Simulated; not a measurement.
The structure in question:

```cif
data_structure
_symmetry_space_group_name_H-M 'P 1'
_symmetry_Int_Tables_number 1
_cell_length_a 3.7717
_cell_length_b 3.7717
_cell_length_c 4.8218
_cell_angle_alpha 90.000
_cell_angle_beta 90.000
_cell_angle_gamma 120.000
_cell_volume 59.40
loop_
_atom_site_label
_atom_site_type_symbol
_atom_site_fract_x
_atom_site_fract_y
_atom_site_fract_z
_atom_site_occupancy
Pt1 Pt 0.00000 0.00000 0.00000 1
Se1 Se 0.33333 0.66667 0.26554 1
Se2 Se 0.66667 0.33333 0.73446 1
```

Before looking at a picture, describe the arrangement of atoms.

Answer. The solid is PtSe₂. It belongs to space group P-3m1 (No. 164) and has a primitive hexagonal lattice. Its structure type: cadmium iodide (CdI₂, 1T) type. With Z = 1, the cell contains 1 Pt, 2 Se. Each Pt has six Se in a distorted octahedral arrangement at 2.53 Å. The coordination shell of Se holds three Pt in a trigonal pyramidal arrangement at 2.53 Å. The contacts within bonding distance build PtSe2 layers parallel to (001).

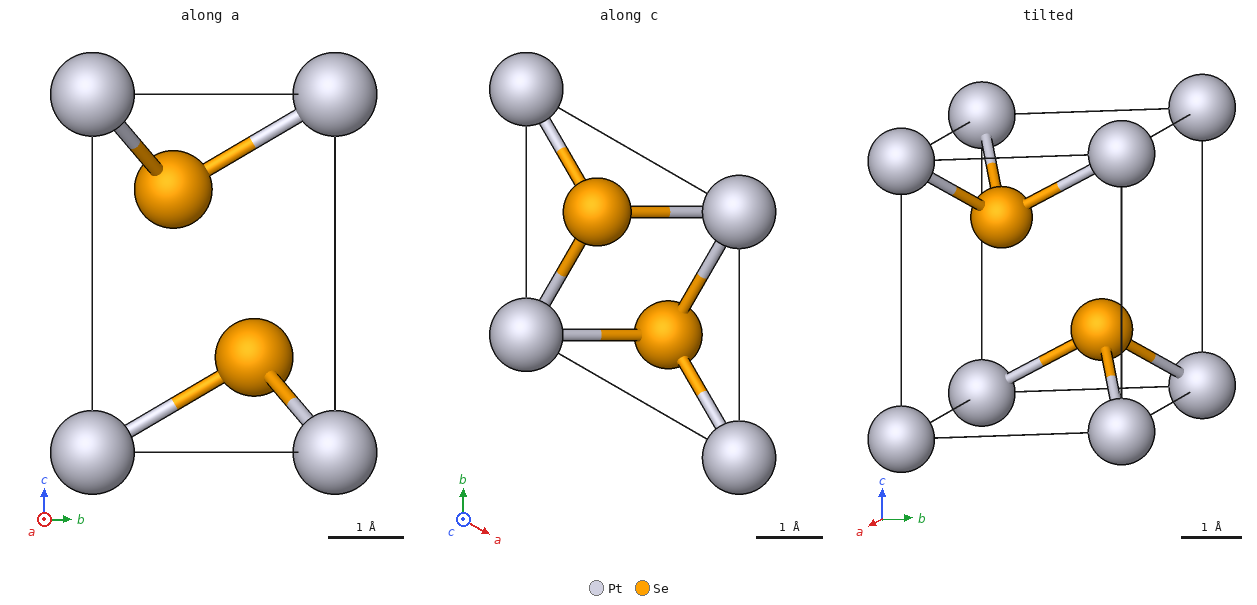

A ball-and-stick rendering, viewed along the a axis, along the c axis and slightly off an axis. The frame is the conventional unit cell; atoms at its boundary are shown with their periodic copies. Colours: platinum light grey, selenium orange.

Origin of the cell: a structure as deposited in the Crystallography Open Database. Earlier steps of the study, as a rule a relaxation of our own, may have changed the cell and positions, so they can lie some per cent off the listed ones. It went into a calculation with the program.

Time and hardware: the PBE+D3(BJ) single point behind this (6 atoms in its input) took 28 s of wall time on 2 threads of Intel Xeon Platinum 8259CL (Skylake/Cascade Lake), with a peak memory of 0.8 GiB. The command was `dft run input.yaml --threads 2 --pin off --max-ram 5120MiB --backend cpu --events-out ev --progress --plain --runs-dir out`. The host was shared with other jobs. The program was a development build.
